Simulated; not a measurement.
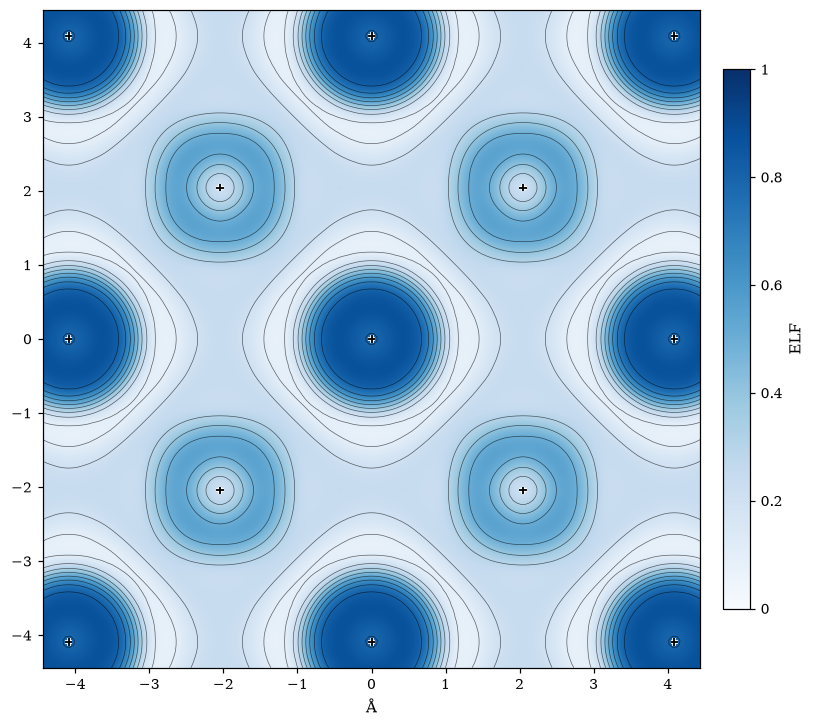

The electron localisation function on a plane through atoms (crosses mark nuclei in the plane).

The calculation used DFT PBE, scalar-relativistic, plane waves, PAW.

Candidates:
A. BaF₂, a = 6.25 Å, b = 6.25 Å, c = 6.25 Å, α = 90.00°, β = 90.00°, γ = 90.00°. Space group Fm-3m.
B. LuPd₃, a = 4.09 Å, b = 4.09 Å, c = 4.09 Å, α = 90.00°, β = 90.00°, γ = 90.00°. Space group Pm-3m; computed without spin polarisation.
C. HfRu, a = 3.25 Å, b = 3.25 Å, c = 3.25 Å, α = 90.00°, β = 90.00°, γ = 90.00°. Space group Pm-3m; computed without spin polarisation.

Which system is this?

Answer. Candidate B: LuPd₃ on the (100) plane of the conventional cell, which holds Lu and Pd. Lu–Pd (2.89 Å): the ELF is about 0.15 at the midpoint (no localised pair shows between them).

Time and hardware: 3 timed runs behind this (inputs of 2 to 4 atoms) took 8 to 58 s of wall time each, on one thread of Arm Neoverse V1 or Arm Neoverse V2 (where recorded). Some hosts were shared, and the program was a development build.
